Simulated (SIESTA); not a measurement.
## A series of single points on Ni

System: Ni (2 atoms in the cell).
Method: Kohn-Sham DFT of a periodic cell, LDA, PseudoDojo 0.4 standard, converted to PSML, spin-polarised (SIESTA 5.4.2).

The 7 runs differ only in the geometry, by an even scaling of the cell at fixed fractional positions. The structure derives from a Materials Project entry.

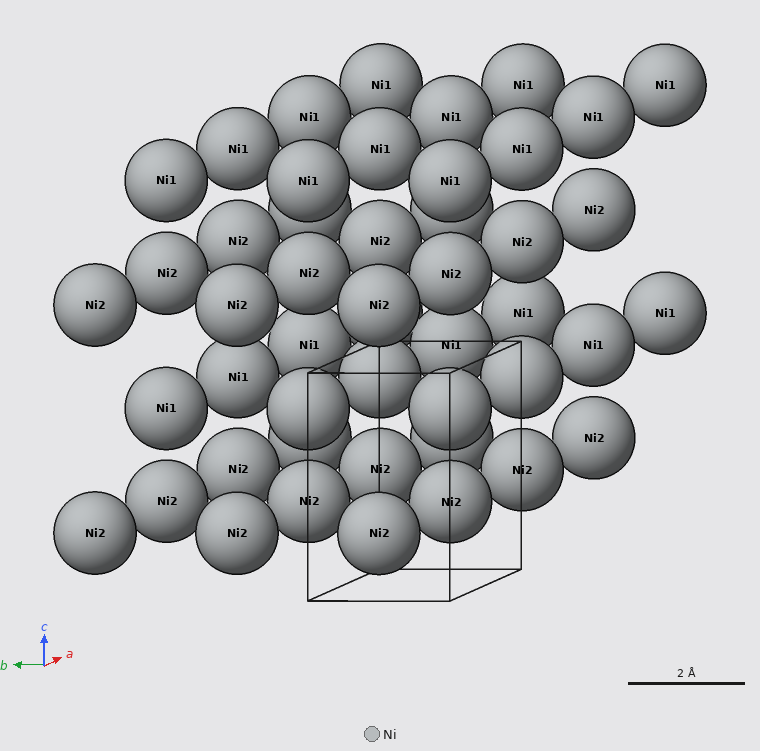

Figure 1. The structure of run 4 (spheres-only view of the cell of the calculation, repeated 4 × 3 × 2, seen at an oblique angle; atoms are numbered from 1 in the order of the input). An atom can appear more than once, as a periodic image.

**Input of run 4**
```
SystemName                      Ni
SystemLabel                     Ni
NumberOfSpecies                 1
NumberOfAtoms                   2
%block ChemicalSpeciesLabel
  1  28 Ni
%endblock ChemicalSpeciesLabel

LatticeConstant                 1.0 Ang
%block LatticeVectors
     2.4480228978     0.0000000000     0.0000000000
    -1.2240114489     2.1200500186     0.0000000000
     0.0000000000     0.0000000000     4.0728075700
%endblock LatticeVectors
AtomicCoordinatesFormat         Fractional
%block AtomicCoordinatesAndAtomicSpecies
     0.6666666667     0.3333333333     0.7500000000  1  Ni
     0.3333333333     0.6666666667     0.2500000000  1  Ni
%endblock AtomicCoordinatesAndAtomicSpecies

%block kgrid.MonkhorstPack
    9   0   0  0.0
    0   9   0  0.0
    0   0   5  0.0
%endblock kgrid.MonkhorstPack
XC.Functional                   LDA
XC.Authors                      PW92
PAO.BasisSize                   DZP
PAO.EnergyShift                 0.003 Ry
Mesh.Cutoff                     800 Ry
Spin                            polarized
%block DM.InitSpin
    1   1.000
    2   1.000
%endblock DM.InitSpin
OccupationFunction              FD
ElectronicTemperature           0.05 eV
MaxSCFIterations                200
SCF.MustConverge                false
SCF.Mixer.Method                Pulay
SCF.Mixer.Weight                0.1
SCF.Mixer.History               10
SCF.DM.Tolerance                5.0e-05
SCF.H.Tolerance                 1.0e-03 eV
WriteForces                     true
Charge.Mulliken                 end
%block PAO.Basis
  Ni 5
  n=3 0 2
    2.442 0.000
  n=4 0 2
    7.025 0.000
  n=3 1 2
    2.721 0.000
  n=4 1 1
    7.025
  n=3 2 2
    4.458 0.000
%endblock PAO.Basis
```

Command:
```bash
siesta < Ni.fdf > Ni.out 2>&1
```

Lattice vectors (Å) and fractional positions of run 4:
```
   2.448023    0.000000    0.000000
  -1.224011    2.120050    0.000000
   0.000000    0.000000    4.072808
Ni  0.666667  0.333333  0.750000
Ni  0.333333  0.666667  0.250000
```

Run 2 differs from it as follows:
```diff
-     2.4480228978     0.0000000000     0.0000000000
-    -1.2240114489     2.1200500186     0.0000000000
-     0.0000000000     0.0000000000     4.0728075700
+     2.4149374515     0.0000000000     0.0000000000
+    -1.2074687258     2.0913971816     0.0000000000
+     0.0000000000     0.0000000000     4.0177628822
```

**Results, with one run withheld**

| run | volume per atom (Å³) | free energy per atom, from the lowest run given (meV) | pressure (GPa) |
| --- | --- | --- | --- |
| 1 | 9.935 | 0.00 | 3.21 |
| 2 | 10.146 | ? | ? |
| 3 | 10.357 | 6.03 | −7.45 |
| 4 | 10.569 | 18.74 | −11.82 |
| 5 | 10.780 | 36.93 | −15.60 |
| 6 | 10.992 | 60.03 | −19.31 |
| 7 | 11.203 | 87.44 | −22.24 |

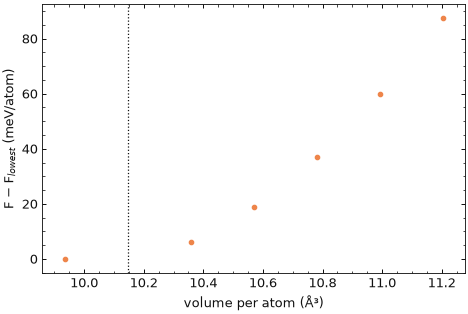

Figure 2. Free energy per atom of the runs given; the dotted line marks run 2.

Fit the runs given and predict run 2.

A cubic polynomial in V^(−2/3) (the Birch–Murnaghan form), fitted to the 6 runs given, misses them by at most 0.03 meV per atom. With x = V^(−2/3) − 0.20690 Å⁻², it reads F = 23.12 − 6195.7 x + 3.9096e+05 x² + 5.5816e+05 x³ (meV per atom). At run 2 it gives −0.45 meV per atom, and the run itself gives −0.50. The slope of the fit gives a pressure −dF/dV of −2.39 GPa there, and the run prints −2.33 GPa. The two needn't agree exactly: the fit is approximate, and the printed stress carries an error of its own. The fit has its minimum at 10.052 Å³ per atom, where V d²F/dV² gives 264 GPa. Cell shape and fractional positions are held, so this is the stiffness under even scaling; the relaxed bulk modulus wasn't computed.

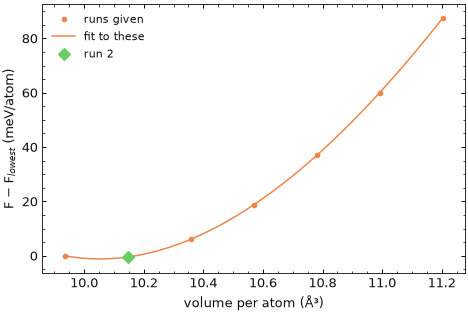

Figure 3. The fit and the withheld run.

**Some lines of the output (run 2)**
```
[...]
outcell: Cell volume (Ang**3)        :     20.2921
stepf: Fermi-Dirac step function
siesta: Etot    =     -9121.477290
siesta: FreeEng =     -9121.506831
        iscf     Eharris(eV)        E_KS(eV)     FreeEng(eV)     dDmax    Ef(eV) dHmax(eV)
siesta: E_KS(eV) =            -9124.0482
siesta: E_KS - E_eggbox =     -9124.0482
siesta: Etot    =     -9124.048222
siesta: FreeEng =     -9124.079678
siesta:         Fermi =      -5.389429
siesta: Cell volume =         20.292087 Ang**3
    Orbital volume contribution        =           1.463048 eV
```

Notes: Points of doubt noted for this run: mulliken charges mean little with such far-reaching orbitals. With a small basis of atomic orbitals these values can differ much from converged plane-wave results.

Time and hardware: 7 timed runs behind this (LDA single point; inputs of 2 atoms) took 63 to 72 s of wall time each (median 69 s), on one thread of Arm Neoverse V1. Launch command of the longest: `siesta Ni.fdf > Ni.out 2>&1`. The hosts were shared with other jobs, which can slow a run.
